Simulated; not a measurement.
The structure in question:

Space group Fm-3m (No. 225). a = 6.778 Å, b = 6.778 Å, c = 6.778 Å, α = 90.00°, β = 90.00°, γ = 90.00°
```csv
atom,site,symmetry,x,y,z
Tl,4a,m-3m,0.0000,0.0000,0.0000
Br,4b,m-3m,0.5000,0.0000,0.0000
```

Question: Say what kind of structure these coordinates give.

Answer: The stoichiometry is TlBr. It takes space group Fm-3m (No. 225) on a face-centred cubic lattice. Prototype: rock salt (NaCl type). Counting shared atoms by their share gives 4 Tl, 4 Br, or 8 atoms. Taking every contact within bonding distance, one finds Tl 6 and Br 6.

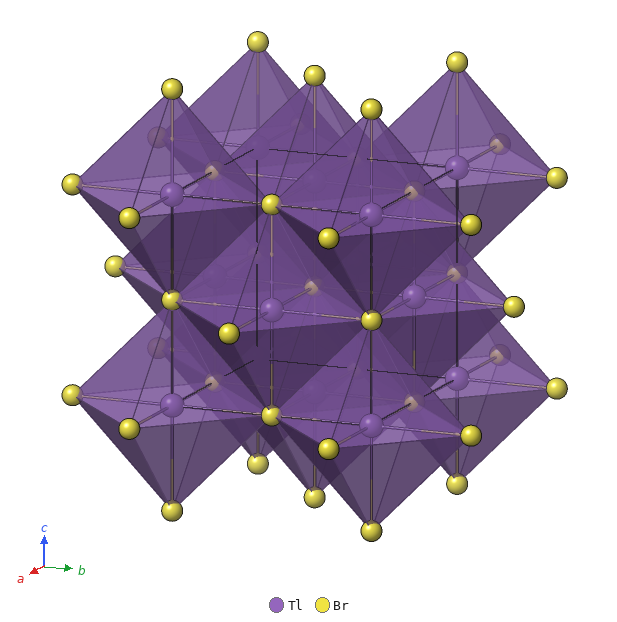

Crystal structure, polyhedral style, seen slightly off an axis. The box is the conventional unit cell; atoms on or close to its faces, edges and corners are drawn wherever they repeat. Some atoms of the next cells are drawn as well.

Origin of the cell: a structure listed in the Materials Project. Earlier steps of the study may have refined or changed the cell and positions. It was the input of a calculation with the program.

Run time: the PBE+D3(BJ) single point behind this (2 atoms in its input) took 38 s on one thread of Intel Xeon Platinum 8488C (Sapphire Rapids). The command was `dft run input.yaml --threads 1 --pin off --max-ram 2560MiB --backend cpu --events-out ev --progress --plain --runs-dir out`. The host was shared, and the program was a development build.
